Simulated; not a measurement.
This input was run:

```
crystal:
  lattice:
    - [3.2518812459, 0.0, 0.0]
    - [-1.625940623, 2.816211769, 0.0]
    - [0.0, 0.0, 14.4211514055]
  atoms:
    - { symbol: Zr, position: [0.6666666667, 0.3333333333, 0.58839242] }
    - { symbol: Zr, position: [0.3333333333, 0.6666666667, 0.08839242] }
    - { symbol: Zr, position: [0.3333333333, 0.6666666667, 0.41160758] }
    - { symbol: Zr, position: [0.6666666667, 0.3333333333, 0.91160758] }
    - { symbol: Al, position: [0.6666666667, 0.3333333333, 0.25] }
    - { symbol: Al, position: [0.3333333333, 0.6666666667, 0.75] }
    - { symbol: "N", position: [0.0, 0.0, 0.5] }
    - { symbol: "N", position: [0.0, 0.0, 0.0] }
basis:
  ecutwfc: 420
kpoints:
  mp_grid: { grid: [12, 12, 4] }
  band_path:
    path:
      - [[0.0, 0.0, 0.0], [0.5, 0.0, 0.0], [0.33333333, 0.33333333, 0.0], [0.0, 0.0, 0.0], [0.0, 0.0, 0.5], [0.5, 0.0, 0.5], [0.33333333, 0.33333333, 0.5], [0.0, 0.0, 0.5]]
      - [[0.5, 0.0, 0.5], [0.5, 0.0, 0.0]]
      - [[0.33333333, 0.33333333, 0.5], [0.33333333, 0.33333333, 0.0]]
    npoints: 14
hamiltonian:
  xc: lda
scf:
  occupations: { method: gaussian, width: 0.1 }
  n_extra_bands: 20
output:
  forces: true
  stress: true
  eigenvalues: true
  populations: true
  dos: { projected: true, de: 0.02, nscf_kmesh: { grid: [15, 15, 5] } }
  bader: true
  write_density: true
  write_potential: true
  elf: true
  volumetric_format: npy
```

Command:
```bash
dft run input.yaml --threads 1 --pin off --max-ram 2560MiB --backend cpu --events-out ev --progress --plain --runs-dir out
```

Predict the main features of the band structure and density of states. The path is Γ–M–K–Γ–A–L–H–A|L–M|H–K.

A metal: 5 bands cross the Fermi level along this path. Bands cross the Fermi level on Γ–M, M–K, K–Γ, Γ–A, A–L, L–H, H–A and H–K, and not on L–M. At Γ the nearest levels lie 0.78 eV below and 0.14 eV above the Fermi level. The density of states at the Fermi level is about 3 per eV and cell (mean within 0.25 eV), or 0.38 per atom.

The atoms aren't at rest in this cell (largest force 0.5 eV/Å), so the relaxed material can differ. The cell is at −7 GPa in this functional.

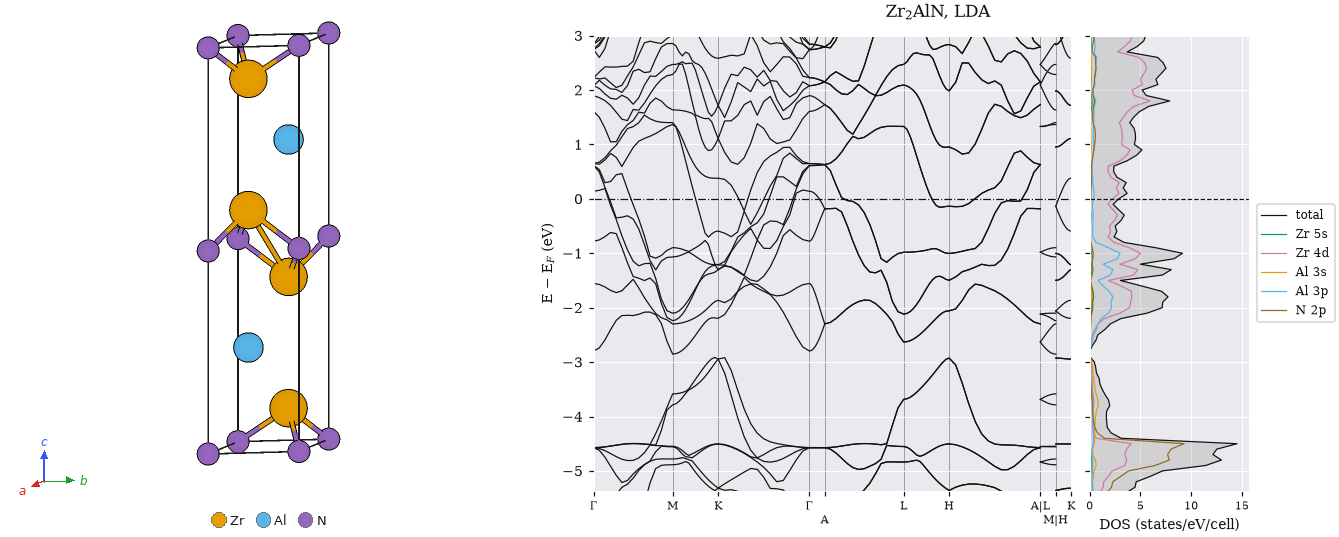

Band structure and density of states, beside the structure. Energies are counted from the Fermi level. The partial curves are projected on Löwdin-orthogonalised atomic shells.

Run time: a run of the LDA single point behind this (8 atoms in its input) took 49 s on one thread of AMD EPYC 9R45 (Zen 5), with a peak memory of 0.79 GiB. The host was shared, so the time is rough. The program was a development build.
